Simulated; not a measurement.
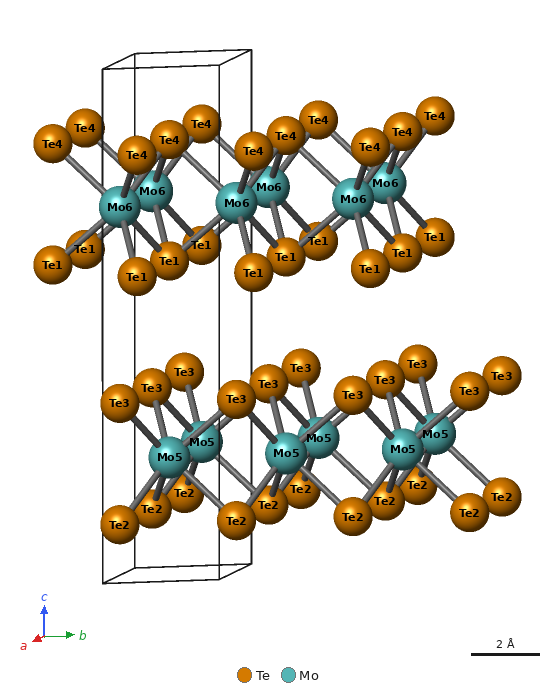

Reference structure: a crystal of Te2Mo (set up in P6_3/mmc). Style: ball-and-stick. Shown: the cell of the calculation, repeated 2 × 3 × 1 with one cell outlined, slightly off an axis.

Level of theory: DFT PBE, scalar-relativistic, plane waves, PAW. Set-up: plane-wave cutoff 420 eV; k-point mesh 12 × 12 × 2; occupations gaussian; smearing width 0.02 eV; no spin polarisation.

The variant: Biaxial strain in the a–b plane, −4.0 %, is applied. The c axis and the atoms are relaxed.

Question: Predict the response.

Answer: Energy change: +40.1 meV per atom. Pressure: 0.0 GPa before, 4.1 GPa after. The principal stresses (compression positive) are 0.0 GPa along c and 6.1 GPa across it. The gap on the k-mesh: 1.02 eV before, 0.83 eV after. The drawn cell changes as follows: a = b 3.557 → 3.414 Å (−4.0 %), c 15.332 → 15.761 Å (+2.8 %); the volume changes by −5.3 %. The largest moves relative to the cell, 0.005 Å, are those of Te1, Te2, Te3 and Te4. Te3 goes along +c. Mo stays in place. Among the bonded contacts that change: Mo–Te 2.736 → 2.713 Å. The space group stays P6_3/mmc (No. 194).

Drawn alike, the variant:

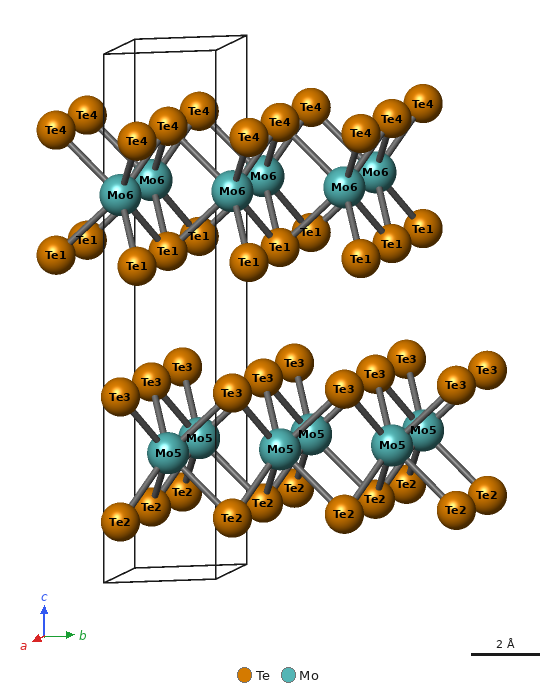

Limits of the set-up: without a dispersion correction the spacing of layers or molecules that only dispersion holds together is unreliable.

Wall times with 6 atoms in the input, where recorded: PBE single point, 12 s on one thread of Intel Xeon Platinum 8375C (Ice Lake); PBE cell relaxation, 2 min on one thread of Arm Neoverse V2. Launch command: `dft run input.yaml --threads 1 --pin off --max-ram 2560MiB --backend cpu --events-out ev --progress --plain --runs-dir out`. Each time covers all that its run computed. The hosts were shared, and the program was a development build.
